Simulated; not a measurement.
## Sn₁₆HO₃₁: single-point calculation (part 3 of 3)

The same run, continued: Sn₁₆HO₃₁ (defect cell, 48 atoms in the cell); DFT PBE, scalar-relativistic, plane waves, PAW, spin-polarised; cutoff 420 eV, 2×2×1 k-mesh, Gaussian smearing of 0.05 eV, collinear spins. The structure derives from a Materials Project entry.

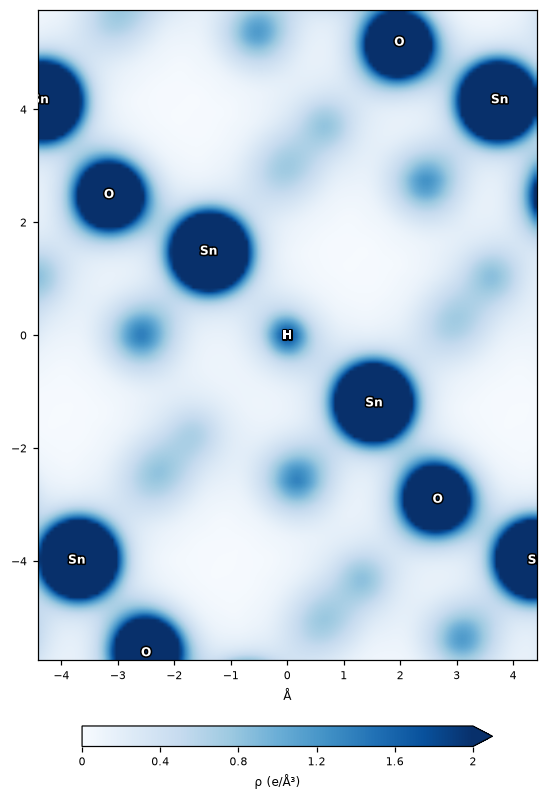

*Valence electron density on the (011) plane of the calculation cell.*

Sn–H (1.95 Å): ρ is about 0.6 e/Å³ halfway, with its minimum of 0.45 e/Å³ about 1.2 Å from Sn. Sn–O (2.04 Å): ρ at the midpoint is about 0.68 e/Å³. Sn–H (2.03 Å): ρ is about 0.5 e/Å³ halfway, with its minimum of 0.38 e/Å³ about 1.2 Å from Sn. Sn–O (2.04 Å): the density is about 0.68 e/Å³ at the midpoint. Sn–O (2.08 Å): the density is about 0.63 e/Å³ at the midpoint. Away from the nuclei the density in this plane falls to 0.01 e/Å³ at its lowest. In a PAW calculation such maps are meaningful between the atoms, not at the nuclei.

## Summary

- outcome: converged
- electrons treated: 411
- free energy: −113987.7821 eV
- Fermi energy: 9.847 eV
- gap on the k-point mesh: none (metallic)
- net moment of the cell: 0.00 μB
- integrated absolute moment: 0.00 μB
- largest force (length of the vector): 0.051 eV/Å
- hardware: 4 threads of Intel Xeon @ 2.50GHz (Skylake/Cascade Lake), 16 GiB of memory available, shared host
- wall time: 3.3 min (CPU time 13 min)
- peak memory: 3.4 GiB

## Notes

The program warns: starting moments were lost or changed. The k-point mesh may be coarse for a cell of this size, so the results may not be converged.
